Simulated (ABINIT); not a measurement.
## Geometry relaxation, with input and output: Au (part 3 of 4)

Au (P6₃/mmc, 2 atoms in the cell); Kohn-Sham DFT of a periodic cell, LDA, JTH PAW LDA v2.0, no spin polarisation (ABINIT 10.8.3); cutoff 544.23 eV, 11×11×6 k-mesh, fermi-dirac of 0.05 eV. The structure derives from an entry of the Crystallography Open Database.

Geometry of the input (Å; fractional positions):
```
2.9000  0.0000  0.0000
-1.4500  2.5115  0.0000
0.0000  0.0000  4.8800
Au 0.6667  0.3333  0.2500
Au 0.3333  0.6667  0.7500
```

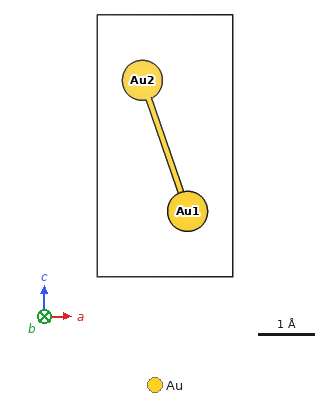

**Figure 1.** The geometry at step 4 of the log (ball-and-stick view of the cell of the calculation, along the b axis; atoms are numbered from 1 in the order of the input).

## Log, continued
```
--- !ResultsGS
iteration_state: {dtset: 1, itime: 6, icycle: 1, }
comment   : Summary of ground state results
lattice_vectors:
- [  5.3793939,   0.0000000,   0.0000000, ]
- [ -2.6896970,   4.6586918,   0.0000000, ]
- [  0.0000000,   0.0000000,   8.9498854, ]
lattice_lengths: [   5.37939,    5.37939,    8.94989, ]
lattice_angles: [ 90.000,  90.000, 120.000, ] # degrees, (23, 13, 12)
lattice_volume:   2.2429253E+02
convergence: {deltae: -1.312E-11, res2:  3.542E-10, residm:  8.826E-05, diffor: null, }
etotal    :  -6.86516358E+01
entropy   :   0.00000000E+00
fermie    :   2.93898506E-01
cartesian_stress_tensor: # hartree/bohr^3
- [  3.48444101E-06,   0.00000000E+00,   0.00000000E+00, ]
- [  0.00000000E+00,   3.48444042E-06,   0.00000000E+00, ]
- [  0.00000000E+00,   0.00000000E+00,   4.69098451E-06, ]
pressure_GPa:  -1.1435E-01
xred      :
- [  6.6667E-01,   3.3333E-01,   2.5000E-01, Au]
- [  3.3333E-01,   6.6667E-01,   7.5000E-01, Au]
cartesian_forces: # hartree/bohr
- [ -6.25685083E-29,   2.16743671E-29,  -0.00000000E+00, ]
- [  6.25685083E-29,  -2.16743671E-29,  -0.00000000E+00, ]
force_length_stats: {min:   6.62162851E-29, max:   6.62162851E-29, mean:   6.62162851E-29, }
...

 Integrated electronic density in atomic spheres:
 ------------------------------------------------
 Atom  Sphere_radius  Integrated_density
    1        2.50870          9.52828045
    2        2.50870          9.52828045

---OUTPUT-----------------------------------------------------------------------

 Cartesian coordinates (xcart) [bohr]
  2.68969695856605E+00  1.55289726308217E+00  2.23747135142402E+00
 -6.96771481621667E-16  3.10579452616433E+00  6.71241405427205E+00
 Reduced coordinates (xred)
  6.66666666666667E-01  3.33333333333333E-01  2.50000000000000E-01
  3.33333333333333E-01  6.66666666666667E-01  7.50000000000000E-01
 Cartesian forces (fcart) [Ha/bohr]; max,rms= 6.25685E-29 3.82300E-29 (free atoms)
 -6.25685082890785E-29  2.16743670618788E-29 -0.00000000000000E+00
  6.25685082890785E-29 -2.16743670618788E-29 -0.00000000000000E+00
 Gradient of E wrt nuclear positions in reduced coordinates (gred)
  3.36580652894298E-28 -2.69264522315439E-28 -0.00000000000000E+00
 -3.36580652894298E-28  2.69264522315439E-28 -0.00000000000000E+00
 Scale of Primitive Cell (acell) [bohr]
  5.37939391713211E+00  5.37939391717247E+00  8.94988540569607E+00
 Real space primitive translations (rprimd) [bohr]
  5.37939391713211E+00  0.00000000000000E+00  0.00000000000000E+00
 -2.68969695856605E+00  4.65869178924650E+00  0.00000000000000E+00
  0.00000000000000E+00  0.00000000000000E+00  8.94988540569607E+00
 Unitary Cell Volume (ucvol) [Bohr^3]=  2.24292525701372E+02
 Angles (23,13,12)= [degrees]
  9.00000000000000E+01  9.00000000000000E+01  1.19999999999752E+02
 Lengths [Bohr]
  5.37939391713211E+00  5.37939391717247E+00  8.94988540569607E+00
 Stress tensor in cartesian coordinates (strten) [Ha/bohr^3]
  3.48444101152048E-06  0.00000000000000E+00  0.00000000000000E+00
  0.00000000000000E+00  3.48444041593787E-06  0.00000000000000E+00
  0.00000000000000E+00  0.00000000000000E+00  4.69098450791780E-06
 Total energy (etotal) [Ha]= -6.86516358347693E+01

 Difference of energy with previous step (new-old):
           Absolute (Ha)=-1.79496E-05
           Relative     =-2.61459E-07

--- Iteration: ( 7/60) Internal Cycle: (1/1)
--------------------------------------------------------------------------------

---SELF-CONSISTENT-FIELD CONVERGENCE--------------------------------------------

--- !BeginCycle
iteration_state: {dtset: 1, itime: 7, icycle: 1, }
solver: {iscf: 17, nstep: 100, nline: 4, wfoptalg: 10, }
tolerances: {tolvrs: 1.00E-09, }
...

     iter   Etot(hartree)      deltaE(h)  residm     nres2
 ETOT  1  -68.651636330553    -6.865E+01 3.217E-04 4.043E-04
 ETOT  2  -68.651636230997     9.956E-08 7.207E-05 2.910E-05
 ETOT  3  -68.651636111839     1.192E-07 3.901E-04 3.311E-06
 ETOT  4  -68.651636120714    -8.875E-09 5.438E-05 1.373E-06
 ETOT  5  -68.651636119922     7.921E-10 1.742E-04 1.050E-07
 ETOT  6  -68.651636120303    -3.811E-10 4.398E-05 4.466E-09
 ETOT  7  -68.651636120451    -1.476E-10 9.766E-05 1.340E-10

 At SCF step    7       nres2   =  1.34E-10 < tolvrs=  1.00E-09 =>converged.

 Cartesian components of stress tensor (hartree/bohr^3)
  sigma(1 1)=  8.87589635E-07  sigma(3 2)=  0.00000000E+00
  sigma(2 2)=  8.87589039E-07  sigma(3 1)=  0.00000000E+00
  sigma(3 3)=  7.42762367E-07  sigma(2 1)=  0.00000000E+00

--- !ResultsGS
iteration_state: {dtset: 1, itime: 7, icycle: 1, }
comment   : Summary of ground state results
lattice_vectors:
- [  5.3791727,   0.0000000,   0.0000000, ]
- [ -2.6895863,   4.6585002,   0.0000000, ]
- [  0.0000000,   0.0000000,   8.9462904, ]
lattice_lengths: [   5.37917,    5.37917,    8.94629, ]
lattice_angles: [ 90.000,  90.000, 120.000, ] # degrees, (23, 13, 12)
lattice_volume:   2.2418399E+02
convergence: {deltae: -1.476E-10, res2:  1.340E-10, residm:  9.766E-05, diffor: null, }
etotal    :  -6.86516361E+01
entropy   :   0.00000000E+00
fermie    :   2.94193817E-01
cartesian_stress_tensor: # hartree/bohr^3
- [  8.87589635E-07,   0.00000000E+00,   0.00000000E+00, ]
- [  0.00000000E+00,   8.87589039E-07,   0.00000000E+00, ]
- [  0.00000000E+00,   0.00000000E+00,   7.42762367E-07, ]
pressure_GPa:  -2.4693E-02
xred      :
- [  6.6667E-01,   3.3333E-01,   2.5000E-01, Au]
- [  3.3333E-01,   6.6667E-01,   7.5000E-01, Au]
cartesian_forces: # hartree/bohr
- [ -3.75426492E-29,   7.22508620E-30,  -0.00000000E+00, ]
- [  3.75426492E-29,  -7.22508620E-30,  -0.00000000E+00, ]
force_length_stats: {min:   3.82315626E-29, max:   3.82315626E-29, mean:   3.82315626E-29, }
...

 Integrated electronic density in atomic spheres:
 ------------------------------------------------
 Atom  Sphere_radius  Integrated_density
    1        2.50870          9.52764284
    2        2.50870          9.52764284

---OUTPUT-----------------------------------------------------------------------

 Cartesian coordinates (xcart) [bohr]
  2.68958632542833E+00  1.55283338901032E+00  2.23657260471382E+00
 -6.96742821881749E-16  3.10566677802063E+00  6.70971781414145E+00
 Reduced coordinates (xred)
  6.66666666666667E-01  3.33333333333333E-01  2.50000000000000E-01
  3.33333333333333E-01  6.66666666666667E-01  7.50000000000000E-01
 Cartesian forces (fcart) [Ha/bohr]; max,rms= 3.75426E-29 2.20730E-29 (free atoms)
 -3.75426491849854E-29  7.22508620427537E-30 -0.00000000000000E+00
  3.75426491849854E-29 -7.22508620427537E-30 -0.00000000000000E+00
 Gradient of E wrt nuclear positions in reduced coordinates (gred)
  2.01948391736579E-28 -1.34632261157719E-28 -0.00000000000000E+00
 -2.01948391736579E-28  1.34632261157719E-28 -0.00000000000000E+00
 Scale of Primitive Cell (acell) [bohr]
  5.37917265085665E+00  5.37917265089702E+00  8.94629041885526E+00
 Real space primitive translations (rprimd) [bohr]
  5.37917265085665E+00  0.00000000000000E+00  0.00000000000000E+00
 -2.68958632542833E+00  4.65850016703095E+00  0.00000000000000E+00
  0.00000000000000E+00  0.00000000000000E+00  8.94629041885526E+00
 Unitary Cell Volume (ucvol) [Bohr^3]=  2.24183988461424E+02
 Angles (23,13,12)= [degrees]
  9.00000000000000E+01  9.00000000000000E+01  1.19999999999752E+02
 Lengths [Bohr]
  5.37917265085665E+00  5.37917265089702E+00  8.94629041885526E+00
 Stress tensor in cartesian coordinates (strten) [Ha/bohr^3]
  8.87589635487768E-07  0.00000000000000E+00  0.00000000000000E+00
  0.00000000000000E+00  8.87589039377801E-07  0.00000000000000E+00
  0.00000000000000E+00  0.00000000000000E+00  7.42762367007821E-07
 Total energy (etotal) [Ha]= -6.86516361204505E+01

 Difference of energy with previous step (new-old):
           Absolute (Ha)=-2.85681E-07
           Relative     =-4.16132E-09

--- Iteration: ( 8/60) Internal Cycle: (1/1)
--------------------------------------------------------------------------------

---SELF-CONSISTENT-FIELD CONVERGENCE--------------------------------------------

--- !BeginCycle
iteration_state: {dtset: 1, itime: 8, icycle: 1, }
solver: {iscf: 17, nstep: 100, nline: 4, wfoptalg: 10, }
tolerances: {tolvrs: 1.00E-09, }
...

     iter   Etot(hartree)      deltaE(h)  residm     nres2
 ETOT  1  -68.651636117036    -6.865E+01 7.871E-05 1.898E-05
 ETOT  2  -68.651636136490    -1.945E-08 5.646E-05 1.045E-06
 ETOT  3  -68.651636132198     4.293E-09 2.657E-05 1.612E-07
 ETOT  4  -68.651636132634    -4.365E-10 4.465E-05 7.361E-08
 ETOT  5  -68.651636132618     1.583E-11 2.199E-05 6.441E-09
 ETOT  6  -68.651636132624    -5.301E-12 3.639E-05 7.785E-10

 At SCF step    6       nres2   =  7.79E-10 < tolvrs=  1.00E-09 =>converged.

 Cartesian components of stress tensor (hartree/bohr^3)
  sigma(1 1)=  9.09990950E-09  sigma(3 2)=  0.00000000E+00
  sigma(2 2)=  9.09931328E-09  sigma(3 1)=  0.00000000E+00
  sigma(3 3)= -8.27403415E-09  sigma(2 1)=  0.00000000E+00

--- !ResultsGS
iteration_state: {dtset: 1, itime: 8, icycle: 1, }
comment   : Summary of ground state results
lattice_vectors:
- [  5.3789106,   0.0000000,   0.0000000, ]
- [ -2.6894553,   4.6582732,   0.0000000, ]
- [  0.0000000,   0.0000000,   8.9460273, ]
lattice_lengths: [   5.37891,    5.37891,    8.94603, ]
lattice_angles: [ 90.000,  90.000, 120.000, ] # degrees, (23, 13, 12)
lattice_volume:   2.2415555E+02
convergence: {deltae: -5.301E-12, res2:  7.785E-10, residm:  3.639E-05, diffor: null, }
etotal    :  -6.86516361E+01
entropy   :   0.00000000E+00
fermie    :   2.94265154E-01
cartesian_stress_tensor: # hartree/bohr^3
- [  9.09990950E-09,   0.00000000E+00,   0.00000000E+00, ]
- [  0.00000000E+00,   9.09931328E-09,   0.00000000E+00, ]
- [  0.00000000E+00,   0.00000000E+00,  -8.27403415E-09, ]
pressure_GPa:  -9.7336E-05
xred      :
- [  6.6667E-01,   3.3333E-01,   2.5000E-01, Au]
- [  3.3333E-01,   6.6667E-01,   7.5000E-01, Au]
cartesian_forces: # hartree/bohr
- [ -2.50296522E-29,  -1.44508764E-29,  -0.00000000E+00, ]
- [  2.50296522E-29,   1.44508764E-29,  -0.00000000E+00, ]
force_length_stats: {min:   2.89017528E-29, max:   2.89017528E-29, mean:   2.89017528E-29, }
...

 Integrated electronic density in atomic spheres:
 ------------------------------------------------
 Atom  Sphere_radius  Integrated_density
    1        2.50870          9.52747882
    2        2.50870          9.52747882

---OUTPUT-----------------------------------------------------------------------

 Cartesian coordinates (xcart) [bohr]
  2.68945529672943E+00  1.55275773955574E+00  2.23650682916409E+00
 -6.96708878630122E-16  3.10551547911147E+00  6.70952048749228E+00
 Reduced coordinates (xred)
  6.66666666666667E-01  3.33333333333333E-01  2.50000000000000E-01
  3.33333333333333E-01  6.66666666666667E-01  7.50000000000000E-01
 Cartesian forces (fcart) [Ha/bohr]; max,rms= 2.50297E-29 1.66864E-29 (free atoms)
 -2.50296521606888E-29 -1.44508764125518E-29 -0.00000000000000E+00
  2.50296521606888E-29  1.44508764125518E-29 -0.00000000000000E+00
 Gradient of E wrt nuclear positions in reduced coordinates (gred)
  1.34632261157719E-28 -3.18701964694722E-45  0.00000000000000E+00
 -1.34632261157719E-28  3.18701964694722E-45 -0.00000000000000E+00
 Scale of Primitive Cell (acell) [bohr]
  5.37891059345886E+00  5.37891059349922E+00  8.94602731665637E+00
 Real space primitive translations (rprimd) [bohr]
  5.37891059345886E+00  0.00000000000000E+00  0.00000000000000E+00
 -2.68945529672943E+00  4.65827321866721E+00  0.00000000000000E+00
  0.00000000000000E+00  0.00000000000000E+00  8.94602731665637E+00
 Unitary Cell Volume (ucvol) [Bohr^3]=  2.24155553427254E+02
 Angles (23,13,12)= [degrees]
  9.00000000000000E+01  9.00000000000000E+01  1.19999999999752E+02
 Lengths [Bohr]
  5.37891059345886E+00  5.37891059349922E+00  8.94602731665637E+00
 Stress tensor in cartesian coordinates (strten) [Ha/bohr^3]
  9.09990949954365E-09  0.00000000000000E+00  0.00000000000000E+00
  0.00000000000000E+00  9.09931327855440E-09  0.00000000000000E+00
  0.00000000000000E+00  0.00000000000000E+00 -8.27403414879746E-09
 Total energy (etotal) [Ha]= -6.86516361326237E+01

 Difference of energy with previous step (new-old):
           Absolute (Ha)=-1.21732E-08
           Relative     =-1.77318E-10

 At Broyd/MD step   8, gradients are converged :
  max grad (force/stress) = 9.0999E-07 < tolmxf= 5.0000E-05 ha/bohr (free atoms)

================================================================================

 ----iterations are completed or convergence reached----

 Mean square residual over all n,k,spin=   46.954E-09; max=  36.394E-06
 reduced coordinates (array xred) for    2 atoms
       0.666666666667      0.333333333333      0.250000000000
       0.333333333333      0.666666666667      0.750000000000
 rms dE/dt=  7.7730E-29; max dE/dt=  1.3463E-28; dE/dt below (all hartree)
    1       0.000000000000      0.000000000000      0.000000000000
    2      -0.000000000000      0.000000000000      0.000000000000

 cartesian coordinates (angstrom) at end:
    1      1.42319845180607     0.82168400926871     1.18350844521966
    2     -0.00000000000000     1.64336801853742     3.55052533565898

 cartesian forces (hartree/bohr) at end:
    1     -0.00000000000000    -0.00000000000000    -0.00000000000000
    2      0.00000000000000     0.00000000000000    -0.00000000000000
 frms,max,avg= 1.6686435E-29 2.5029652E-29   0.000E+00  0.000E+00  0.000E+00 h/b

 cartesian forces (eV/Angstrom) at end:
    1     -0.00000000000000    -0.00000000000000    -0.00000000000000
    2      0.00000000000000     0.00000000000000    -0.00000000000000
 frms,max,avg= 8.5805098E-28 1.2870765E-27   0.000E+00  0.000E+00  0.000E+00 e/A
 length scales=  5.378910593459  5.378910593499  8.946027316656 bohr
              =  2.846396903612  2.846396903633  4.734033780879 angstroms
 Fermi (or HOMO) energy (eV) =   8.00736   Average Vxc (eV)= -12.09226
 Eigenvalues (   eV  ) for nkpt=  64  k points:
 kpt#   1, nband= 15, wtk=  0.00138, kpt=  0.0000  0.0000  0.0000 (reduced coord)
  -2.17986    0.39748    3.08736    3.33756    3.33756    3.68038    3.68038    4.34704
   4.34704    5.84294    5.84294    6.77945   10.90743   23.12586   24.55827
 prteigrs : prtvol=0 or 1, do not print more k-points.

--- !EnergyTerms
iteration_state     : {dtset: 1, itime: 8, icycle: 1, }
comment             : Components of total free energy in Hartree
kinetic             :  1.85957795326519E+01
hartree             :  6.99318666012145E+00
xc                  : -6.02416961571308E+00
Ewald energy        : -7.24798619523273E+01
psp_core            :  6.67891089095073E+00
local_psp           : -2.68666401461600E+01
PAW spherical_terms :  4.45141027959202E+00
internal            : -6.86513843508842E+01
'-kT*entropy'       : -2.85163103606332E-04
total_energy        : -6.86516695139878E+01
total_energy_eV     : -1.86810709557656E+03
...

--- !EnergyTermsDC
iteration_state     : {dtset: 1, itime: 8, icycle: 1, }
comment             : '"Double-counting" decomposition of free energy'
band_energy         :  2.97923095553935E+00
Ewald energy        : -7.24798619523273E+01
psp_core            :  6.67891089095073E+00
xc_dc               : -5.83036760977032E+00
PAW spherical_terms :  7.36746087380169E-04
internal            : -6.86513509695201E+01
'-kT*entropy'       : -2.85163103606332E-04
total_energy_dc     : -6.86516361326237E+01
total_energy_dc_eV  : -1.86810618722337E+03
...

--- !EnergyTermsWithPAWCore
iteration_state     : {dtset: 1, itime: 8, icycle: 1, }
comment             : 'Components of total free energy, including PAW core contributions'
Total energy        : -3.80030576942926E+04
Total energy DC     : -3.80030576609113E+04
Total energy (eV)   : -1.03411588144770E+06
Total energy DC (eV): -1.03411588053934E+06
...

 Cartesian components of stress tensor (hartree/bohr^3)
  sigma(1 1)=  9.09990950E-09  sigma(3 2)=  0.00000000E+00
  sigma(2 2)=  9.09931328E-09  sigma(3 1)=  0.00000000E+00
  sigma(3 3)= -8.27403415E-09  sigma(2 1)=  0.00000000E+00

-Cartesian components of stress tensor (GPa)         [Pressure= -9.7336E-05 GPa]
- sigma(1 1)=  2.67728581E-04  sigma(3 2)=  0.00000000E+00
- sigma(2 2)=  2.67711039E-04  sigma(3 1)=  0.00000000E+00
- sigma(3 3)= -2.43430489E-04  sigma(2 1)=  0.00000000E+00

== END DATASET(S) ==============================================================
================================================================================

 -outvars: echo values of variables after computation  --------
            acell      5.3789105935E+00  5.3789105935E+00  8.9460273167E+00 Bohr
           etotal     -6.8651636133E+01
            fcart     -2.5029652161E-29 -1.4450876413E-29 -0.0000000000E+00
                       2.5029652161E-29  1.4450876413E-29 -0.0000000000E+00
            rprim      1.0000000000E+00  0.0000000000E+00  0.0000000000E+00
                      -5.0000000000E-01  8.6602540379E-01  0.0000000000E+00
                       0.0000000000E+00  0.0000000000E+00  1.0000000000E+00
           strten      9.0999094995E-09  9.0993132786E-09 -8.2740341488E-09
                       0.0000000000E+00  0.0000000000E+00  0.0000000000E+00
           xangst      1.4231984518E+00  8.2168400927E-01  1.1835084452E+00
                      -3.6868246095E-16  1.6433680185E+00  3.5505253357E+00
             xred      6.6666666667E-01  3.3333333333E-01  2.5000000000E-01
                       3.3333333333E-01  6.6666666667E-01  7.5000000000E-01
 Calculation completed.
```

## Trajectory as extended XYZ (Å, eV, eV/Å), 8 frames, from step=0 to step=7
```
2
Lattice="2.9000 0.0000 0.0000 -1.4500 2.5115 0.0000 0.0000 0.0000 4.8800" Properties=species:S:1:pos:R:3:forces:R:3 step=0 energy=-1868.02280
Au    1.4500    0.8372    1.2200    0.0000   0.0000   0.0000
Au    0.0000    1.6743    3.6600    0.0000   0.0000   0.0000
2
Lattice="2.8687 0.0000 0.0000 -1.4344 2.4844 0.0000 0.0000 0.0000 4.8265" Properties=species:S:1:pos:R:3:forces:R:3 step=1 energy=-1868.08263
Au    1.4344    0.8281    1.2066    0.0000   0.0000   0.0000
Au    0.0000    1.6563    3.6198    0.0000   0.0000   0.0000
2
Lattice="2.8328 0.0000 0.0000 -1.4164 2.4533 0.0000 0.0000 0.0000 4.7585" Properties=species:S:1:pos:R:3:forces:R:3 step=2 energy=-1868.10486
Au    1.4164    0.8178    1.1896    0.0000   0.0000   0.0000
Au    0.0000    1.6355    3.5689    0.0000   0.0000   0.0000
2
Lattice="2.8385 0.0000 0.0000 -1.4193 2.4582 0.0000 0.0000 0.0000 4.7633" Properties=species:S:1:pos:R:3:forces:R:3 step=3 energy=-1868.10551
Au    1.4193    0.8194    1.1908    0.0000   0.0000   0.0000
Au    0.0000    1.6388    3.5725    0.0000   0.0000   0.0000
2
Lattice="2.8402 0.0000 0.0000 -1.4201 2.4596 0.0000 0.0000 0.0000 4.7596" Properties=species:S:1:pos:R:3:forces:R:3 step=4 energy=-1868.10569
Au    1.4201    0.8199    1.1899    0.0000   0.0000   0.0000
Au    0.0000    1.6398    3.5697    0.0000   0.0000   0.0000
2
Lattice="2.8467 0.0000 0.0000 -1.4233 2.4653 0.0000 0.0000 0.0000 4.7361" Properties=species:S:1:pos:R:3:forces:R:3 step=5 energy=-1868.10618
Au    1.4233    0.8218    1.1840    0.0000   0.0000   0.0000
Au    0.0000    1.6435    3.5521    0.0000   0.0000   0.0000
2
Lattice="2.8465 0.0000 0.0000 -1.4233 2.4652 0.0000 0.0000 0.0000 4.7342" Properties=species:S:1:pos:R:3:forces:R:3 step=6 energy=-1868.10619
Au    1.4233    0.8217    1.1835    0.0000   0.0000   0.0000
Au    0.0000    1.6434    3.5506    0.0000   0.0000   0.0000
2
Lattice="2.8464 0.0000 0.0000 -1.4232 2.4651 0.0000 0.0000 0.0000 4.7340" Properties=species:S:1:pos:R:3:forces:R:3 step=7 energy=-1868.10619
Au    1.4232    0.8217    1.1835    0.0000   0.0000   0.0000
Au    0.0000    1.6434    3.5505    0.0000   0.0000   0.0000
```

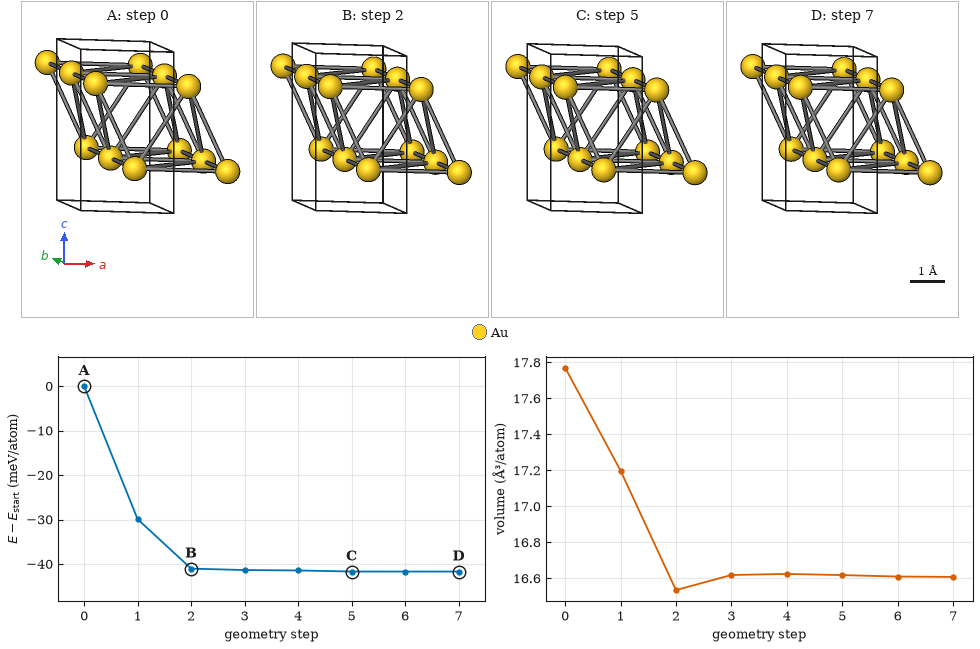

**Figure 2.** Frames of the relaxation (ball-and-stick view of the cell of the calculation, repeated 2 × 3 × 1, seen slightly off an axis) above the curves, on which the letters mark them (steps are counted from 0).

The LDA cell relaxation behind this (2 atoms in its input) took 4 min (wall time) on one thread of Arm Neoverse V2. Launch command: `abinit run.abi > log 2>&1`. The host was shared with other jobs, which can slow a run.
